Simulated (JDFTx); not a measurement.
# Geometry relaxation of AlP (part 1 of 2)

- system: AlP (2 atoms in the cell)
- method: Kohn-Sham DFT of a periodic cell, PBE with D2, PseudoDojo-SR-PBE-0.5-standard, no spin polarisation (JDFTx 1.7.0 (patched build))

The structure derives from an entry of the Crystallography Open Database.

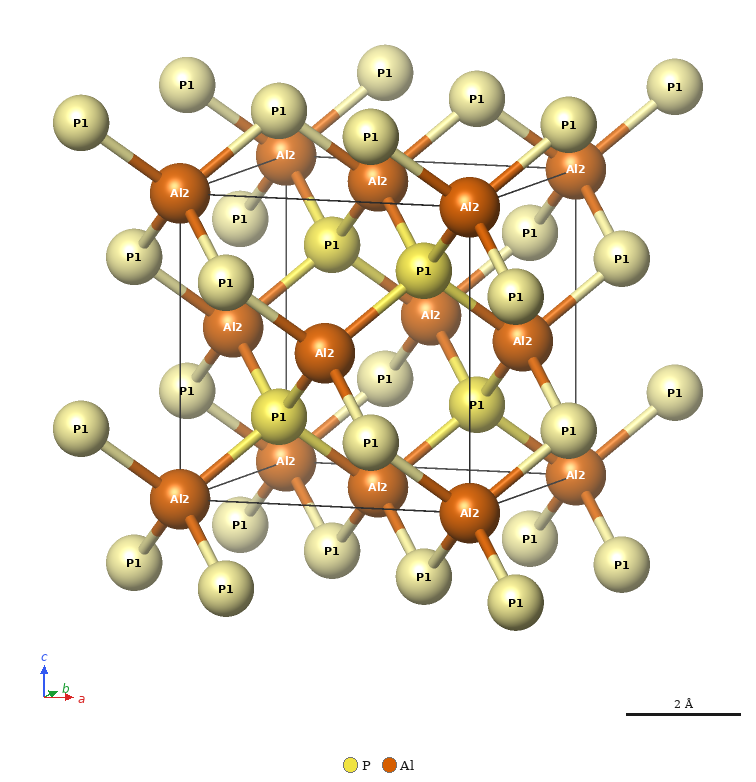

**Figure 1.** The starting structure (ball-and-stick view of the cell 4 times as large as that of the calculation, set on its symmetry axes, seen slightly off an axis; neighbours outside the cell are drawn fainter; atoms are numbered from 1 in the order of the input).

The input
```
lattice \
    0.0000000000     5.1504485527     5.1504485527 \
    5.1504485527     0.0000000000     5.1504485527 \
    5.1504485527     5.1504485527     0.0000000000
coords-type Cartesian
ion P      7.7256728290     7.7256728290     7.7256728290 1
ion Al     0.0000000000     0.0000000000     0.0000000000 1

ion-species pseudo/P.upf
ion-species pseudo/Al.upf
elec-cutoff 22 176
elec-ex-corr gga-PBE
van-der-waals
kpoint-folding 8 8 8
elec-smearing Fermi 0.0018374661
elec-n-bands 9
electronic-SCF nIterations 100 energyDiffThreshold 1e-09
electronic-minimize nIterations 30 energyDiffThreshold 1e-7
forces-output-coords Cartesian
lattice-minimize nIterations 40 energyDiffThreshold 1e-6

dump-name run.$VAR
dump End Ecomponents EigStats BandEigs Kpoints Forces Stress ElecDensity Dtot KEdensity
```

Command:
```bash
jdftx -c 1 -i AlP.in -o AlP.out
```

What the program printed
```
*************** JDFTx 1.7.0 (patched build) ***************

Input parsed successfully to the following command list (including defaults):
[... the input with its defaults ...]

---------- Setting up symmetries ----------

Found 48 point-group symmetries of the bravais lattice
Found 24 space-group symmetries with basis
Applied RMS atom displacement 4.33038e-11 bohrs to make symmetries exact.

---------- Initializing the Grid ----------
R =
[            0      5.15045      5.15045  ]
[      5.15045            0      5.15045  ]
[      5.15045      5.15045            0  ]
unit cell volume = 273.253
G =
[  -0.609965   0.609965   0.609965  ]
[   0.609965  -0.609965   0.609965  ]
[   0.609965   0.609965  -0.609965  ]
Minimum fftbox size, Smin = [  44  44  44  ]
Chosen fftbox size, S = [  48  48  48  ]

---------- Initializing tighter grid for wavefunction operations ----------
R =
[            0      5.15045      5.15045  ]
[      5.15045            0      5.15045  ]
[      5.15045      5.15045            0  ]
unit cell volume = 273.253
G =
[  -0.609965   0.609965   0.609965  ]
[   0.609965  -0.609965   0.609965  ]
[   0.609965   0.609965  -0.609965  ]
Minimum fftbox size, Smin = [  32  32  32  ]
Chosen fftbox size, S = [  32  32  32  ]

---------- Exchange Correlation functional ----------
Initalized PBE GGA exchange.
Initalized PBE GGA correlation.

---------- Setting up pseudopotentials ----------
Width of ionic core gaussian charges (only for fluid interactions / plotting) set to 0

Reading pseudopotential file 'pseudo/P.upf':
  'P' pseudopotential, 'PBE' functional
  Generated using ONCVPSP code by D. R. Hamann
  5 valence electrons, 2 orbitals, 6 projectors, 1001 radial grid points, with lMax = 2
    3S    l: 0   occupation:  2.0   eigenvalue: -0.513364
    3P    l: 1   occupation:  3.0   eigenvalue: -0.202372
  Core radius for overlap checks: 1.66 bohrs.

Reading pseudopotential file 'pseudo/Al.upf':
  'Al' pseudopotential, 'PBE' functional
  Generated using ONCVPSP code by D. R. Hamann
  3 valence electrons, 2 orbitals, 6 projectors, 1001 radial grid points, with lMax = 2
    3S    l: 0   occupation:  2.0   eigenvalue: -0.284914
    3P    l: 1   occupation:  1.0   eigenvalue: -0.099668
  Core radius for overlap checks: 1.74 bohrs.

Initialized 2 species with 2 total atoms.

Folded 1 k-points by 8x8x8 to 512 k-points.

---------- Setting up k-points, bands, fillings ----------
Adding inversion symmetry to k-mesh for non-inversion-symmetric unit cell.
Reduced to 29 k-points under symmetry.
Computing the number of bands and number of electrons
Calculating initial fillings.
nElectrons:   8.000000   nBands: 9   nStates: 29

----- Setting up reduced wavefunction bases (one per k-point) -----
average nbasis = 1347.396 , ideal nbasis = 1346.769

Initializing DFT-D2 calculator:
	 P:  C6:  135.99 Eh-a0^6  R0: 3.222 a0
	Al:  C6:  187.16 Eh-a0^6  R0: 3.097 a0

---------- Setting up ewald sum ----------
Optimum gaussian width for ewald sums = 2.339245 bohr.
Real space sum over 1331 unit cells with max indices [  5  5  5  ]
Reciprocal space sum over 2197 terms with max indices [  6  6  6  ]

---------- Allocating electronic variables ----------
Initializing wave functions:  linear combination of atomic orbitals
Note: number of bands (9) exceeds available atomic orbitals (8)
P pseudo-atom occupations:   s ( 2 )  p ( 3 )
Al pseudo-atom occupations:   s ( 2 )  p ( 1 )
	FillingsUpdate:  mu: +0.264047477  nElectrons: 8.000000
LCAOMinimize: Iter:   0  F: -8.6932568363458920  |grad|_K:  4.509e-03  alpha:  1.000e+00
	FillingsUpdate:  mu: +0.252823604  nElectrons: 8.000000
LCAOMinimize: Iter:   1  F: -8.7061077468472483  |grad|_K:  9.890e-05  alpha:  5.132e-01  linmin: -6.279e-01  cgtest:  9.475e-01
LCAOMinimize: Encountered beta<0, resetting CG.
[... 4 lines of inner loops ...]
LCAOMinimize: Encountered beta<0, resetting CG.
	FillingsUpdate:  mu: +0.252787531  nElectrons: 8.000000
LCAOMinimize: Iter:   4  F: -8.7061139109486234  |grad|_K:  1.629e-08  alpha:  5.590e-01  linmin: -4.654e-04  cgtest:  7.776e-04
LCAOMinimize: Converged (|Delta F|<1.000000e-06 for 2 iters).

--------- Lattice Minimization ---------

-------- Electronic minimization -----------
Will mix electronic density at each iteration.
	FillingsUpdate:  mu: +0.252787531  nElectrons: 8.000000
	FillingsUpdate:  mu: +0.212516786  nElectrons: 8.000000
SCF: Cycle:  0   F: -8.759682711357650   dF: -5.357e-02   |Residual|: 5.558e-02   |deigs|: 1.276e-01
	FillingsUpdate:  mu: +0.212273073  nElectrons: 8.000000
SCF: Cycle:  1   F: -8.761136805697888   dF: -1.454e-03   |Residual|: 3.226e-02   |deigs|: 1.063e-02
	FillingsUpdate:  mu: +0.214847005  nElectrons: 8.000000
SCF: Cycle:  2   F: -8.761400025151628   dF: -2.632e-04   |Residual|: 4.633e-03   |deigs|: 4.476e-03
	FillingsUpdate:  mu: +0.215175984  nElectrons: 8.000000
SCF: Cycle:  3   F: -8.761420242023952   dF: -2.022e-05   |Residual|: 2.276e-03   |deigs|: 1.229e-03
	FillingsUpdate:  mu: +0.215738446  nElectrons: 8.000000
SCF: Cycle:  4   F: -8.761423144798387   dF: -2.903e-06   |Residual|: 8.277e-04   |deigs|: 5.794e-04
	FillingsUpdate:  mu: +0.215797332  nElectrons: 8.000000
SCF: Cycle:  5   F: -8.761423625466131   dF: -4.807e-07   |Residual|: 1.156e-04   |deigs|: 2.703e-04
	FillingsUpdate:  mu: +0.215802526  nElectrons: 8.000000
SCF: Cycle:  6   F: -8.761423717424478   dF: -9.196e-08   |Residual|: 5.333e-05   |deigs|: 2.481e-04
	FillingsUpdate:  mu: +0.215799854  nElectrons: 8.000000
SCF: Cycle:  7   F: -8.761423758972091   dF: -4.155e-08   |Residual|: 3.015e-05   |deigs|: 2.545e-04
	FillingsUpdate:  mu: +0.215802323  nElectrons: 8.000000
SCF: Cycle:  8   F: -8.761423769083718   dF: -1.011e-08   |Residual|: 5.291e-06   |deigs|: 2.510e-04
	FillingsUpdate:  mu: +0.215802350  nElectrons: 8.000000
SCF: Cycle:  9   F: -8.761423774360251   dF: -5.277e-09   |Residual|: 3.269e-06   |deigs|: 2.939e-04
	FillingsUpdate:  mu: +0.215802557  nElectrons: 8.000000
SCF: Cycle: 10   F: -8.761423775657736   dF: -1.297e-09   |Residual|: 6.228e-07   |deigs|: 3.249e-04
	FillingsUpdate:  mu: +0.215802516  nElectrons: 8.000000
SCF: Cycle: 11   F: -8.761423776519711   dF: -8.620e-10   |Residual|: 4.868e-07   |deigs|: 5.976e-04
	FillingsUpdate:  mu: +0.215802627  nElectrons: 8.000000
SCF: Cycle: 12   F: -8.761423776684081   dF: -1.644e-10   |Residual|: 2.141e-07   |deigs|: 3.447e-04
SCF: Converged (|Delta E|<1.000000e-09 for 2 iters).

Setting wave functions to eigenvectors of Hamiltonian
# Lattice vectors:
R =
[            0      5.15045      5.15045  ]
[      5.15045            0      5.15045  ]
[      5.15045      5.15045            0  ]
unit cell volume = 273.253

# Strain tensor in Cartesian coordinates:
[            0            0            0  ]
[            0            0            0  ]
[            0            0            0  ]

# Stress tensor in Cartesian coordinates [Eh/a0^3]:
[  1.77248e-05            0            0  ]
[            0  1.77248e-05            0  ]
[            0            0  1.77248e-05  ]

# Ionic positions in cartesian coordinates:
ion P   7.725672829025001   7.725672829025001   7.725672829025001 1
ion Al  -0.000000000025001  -0.000000000025001  -0.000000000025001 1

# Forces in Cartesian coordinates:
force P   0.000000000000000  -0.000000000000000   0.000000000000000 1
force Al  -0.000000000000000  -0.000000000000000  -0.000000000000000 1

# Energy components:
   Eewald =       -8.7343552595229070
       EH =        0.9188928887306140
     Eloc =       -3.1292852167492025
      Enl =        1.4087378788439591
     EvdW =       -0.0168368427880255
      Exc =       -3.1534044373701495
 Exc_core =        0.5438131822587700
       KE =        3.4010140300555403
-------------------------------------
     Etot =       -8.7614237765414007
       TS =        0.0000000001426806
-------------------------------------
        F =       -8.7614237766840812

LatticeMinimize: Iter:   0  F: -8.761423776684081  |grad|_K:  1.293e-03

#--- Lowdin population analysis ---
# oxidation-state P -0.332
# oxidation-state Al +0.391

-------- Electronic minimization -----------
Will mix electronic density at each iteration.
	FillingsUpdate:  mu: +0.215802627  nElectrons: 8.000000
	FillingsUpdate:  mu: +0.215913793  nElectrons: 8.000000
SCF: Cycle:  0   F: -8.761425380616261   dF: -3.396e-08   |Residual|: 1.500e-05   |deigs|: 2.170e-04
	FillingsUpdate:  mu: +0.215912848  nElectrons: 8.000000
SCF: Cycle:  1   F: -8.761425399231026   dF: -1.861e-08   |Residual|: 1.905e-05   |deigs|: 3.475e-04
	FillingsUpdate:  mu: +0.215912830  nElectrons: 8.000000
SCF: Cycle:  2   F: -8.761425399629847   dF: -3.988e-10   |Residual|: 1.649e-05   |deigs|: 1.454e-04
	FillingsUpdate:  mu: +0.215912839  nElectrons: 8.000000
SCF: Cycle:  3   F: -8.761425399936769   dF: -3.069e-10   |Residual|: 3.818e-06   |deigs|: 1.105e-04
SCF: Converged (|Delta E|<1.000000e-09 for 2 iters).

Setting wave functions to eigenvectors of Hamiltonian
LatticeMinimize: 	Wolfe criterion not satisfied: alpha: 1  (E-E0)/|gdotd0|: -0.971288  gdotd/gdotd0: 0.940671 (taking cubic step)

-------- Electronic minimization -----------
Will mix electronic density at each iteration.
	FillingsUpdate:  mu: +0.215912839  nElectrons: 8.000000
	FillingsUpdate:  mu: +0.216133929  nElectrons: 8.000000
SCF: Cycle:  0   F: -8.761428333761772   dF: -1.895e-07   |Residual|: 3.217e-05   |deigs|: 8.126e-05
	FillingsUpdate:  mu: +0.216132651  nElectrons: 8.000000
SCF: Cycle:  1   F: -8.761428355601375   dF: -2.184e-08   |Residual|: 3.079e-05   |deigs|: 5.777e-05
	FillingsUpdate:  mu: +0.216132394  nElectrons: 8.000000
SCF: Cycle:  2   F: -8.761428357000742   dF: -1.399e-09   |Residual|: 2.167e-05   |deigs|: 4.575e-05
	FillingsUpdate:  mu: +0.216131261  nElectrons: 8.000000
SCF: Cycle:  3   F: -8.761428357494790   dF: -4.940e-10   |Residual|: 5.440e-06   |deigs|: 4.170e-05
	FillingsUpdate:  mu: +0.216130948  nElectrons: 8.000000
SCF: Cycle:  4   F: -8.761428357555758   dF: -6.097e-11   |Residual|: 3.621e-06   |deigs|: 3.247e-05
SCF: Converged (|Delta E|<1.000000e-09 for 2 iters).

Setting wave functions to eigenvectors of Hamiltonian
# Lattice vectors:
R =
[            0      5.14867      5.14867  ]
[      5.14867            0      5.14867  ]
[      5.14867      5.14867            0  ]
unit cell volume = 272.97

# Strain tensor in Cartesian coordinates:
[ -0.000345031            0            0  ]
[            0 -0.000345031            0  ]
[            0            0 -0.000345031  ]

# Stress tensor in Cartesian coordinates [Eh/a0^3]:
[  1.46548e-05            0            0  ]
[            0  1.46548e-05            0  ]
[            0            0  1.46548e-05  ]

# Ionic positions in cartesian coordinates:
ion P   7.723007233610254   7.723007233610254   7.723007233610254 1
ion Al  -0.000000000024992  -0.000000000024992  -0.000000000024992 1

# Forces in Cartesian coordinates:
force P  -0.000000000000000   0.000000000000000   0.000000000000000 1
force Al   0.000000000000000   0.000000000000000   0.000000000000000 1

# Energy components:
   Eewald =       -8.7373699216391358
       EH =        0.9181902292897155
     Eloc =       -3.1265640690683676
      Enl =        1.4090879100779974
     EvdW =       -0.0168675444249035
      Exc =       -3.1539339562828808
 Exc_core =        0.5438131958320549
       KE =        3.4022157988052184
```
